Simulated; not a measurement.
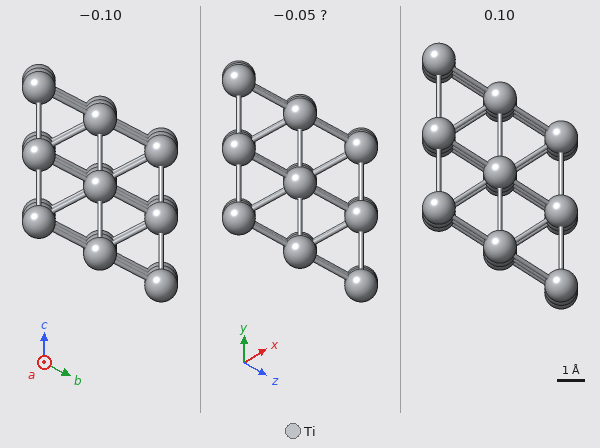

Solid Ti (Im-3m): the cell is strained along y alone, with the atoms kept at their fractional coordinates. x, y and z are the Cartesian axes of the input. A ball-and-stick model of the cell of the calculation, repeated 2 × 2 × 2 with one cell outlined, seen along the a axis.

Method: DFT PBE, scalar-relativistic, plane waves, PAW. Set-up: plane-wave cutoff 420 eV; k-point mesh 26 × 26 × 26; occupations gaussian; smearing width 0.15 eV; no spin polarisation. Energies (free energies at the smearing named) are counted from the relaxed crystal.

| strain | energy change (meV/atom) |
| --- | --- |
| −0.1000 | 57.8 |
| −0.0750 | 31.1 |
| −0.0500 | ? |
| −0.0250 | 3.4 |
| 0.0000 | 0.0 |
| 0.0250 | 2.7 |
| 0.0500 | 10.8 |
| 0.0750 | 23.4 |
| 0.0875 | 31.3 |
| 0.1000 | 40.1 |

Fill in the missing row.

Answer. A straight line between the two neighbours gives 17.2 meV/atom. A cubic through the four nearest rows (−0.1000, −0.0750, −0.0250, 0.0000) gives, with Lagrange weights, (−0.1667)(57.8) + (0.6667)(31.1) + (0.6667)(3.4) + (−0.1667)(0.0) = 13.4 meV/atom. The calculation gives 13.5 meV/atom, so the cubic is 0.1 meV/atom too low and the straight line 3.7 meV/atom too high, as the curve bends upwards here.

The whole profile:

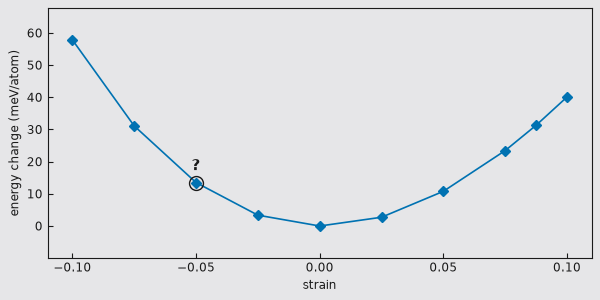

Cost: 10 of the runs behind this (PBE single point) took 3.7 to 12 s of wall time each (median 9.4 s), on one thread of AMD EPYC 7R13 (Zen 3). Launch command: `dft run input.yaml --threads 1 --pin off --max-ram 2560MiB --backend cpu --events-out ev --progress --plain --runs-dir out`. The hosts were shared, and the program was a development build.
